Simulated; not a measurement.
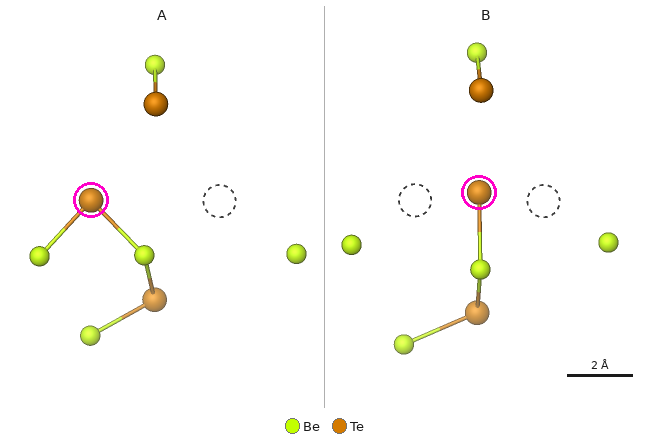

A vacancy jump of tellurium in BeTe (F-43m phase), in a cell of charge +2 (on a uniform background) with 15 atoms, whose images lie 7.9 Å apart. One frame is the relaxed vacancy; in the other the neighbouring Te atom (ringed) was set half-way along its jump of 3.96 Å and all atoms were relaxed in the symmetry of that start. Dashed circles mark empty sites. A ball-and-stick model of the slice 3.8 Å thick through the jump, out to 4.8 Å from its middle, seen across the jump.

These are results of DFT PBEsol, scalar-relativistic, plane waves, PAW, not measurements. Set-up: plane-wave cutoff 420 eV; k-point mesh 4 × 4 × 4; occupations gaussian; smearing width 0.05 eV; no spin polarisation; atoms relaxed in a fixed cell; force threshold 0.02 eV/Å.

**Which frame is the half-way one, and how far apart are the two in energy?**

Frame B is the half-way start after relaxation. It lies 1.79 eV above the relaxed vacancy. The atom stays half-way, bowed 0.29 Å off the straight line. The symmetry of the start was kept and can hold it there, so for a path with one hump at the middle this is the barrier or an upper bound to it. There it has 1 Be as nearest neighbours, the closest at 2.39 Å. The gap on the mesh is 0.36 eV with the relaxed vacancy and 1.17 eV half-way.

Limits of the set-up: the periodic images lie only 7.9 Å apart, so the values are limited by the cell's size; the cell is charged, on a uniform background, and energies carry no finite-size correction.

Timing: of two of the runs behind this (PBEsol relaxation; inputs of 15 atoms), the shorter needed 20 s of wall time and the longer 59 s, on 4 threads of Intel Xeon 6975P-C (Granite Rapids). Launch command: `dft run input.yaml --threads 4 --pin off --max-ram 9216MiB --backend cpu --events-out ev --progress --plain --runs-dir out`. The hosts were shared, and the program was a development build.
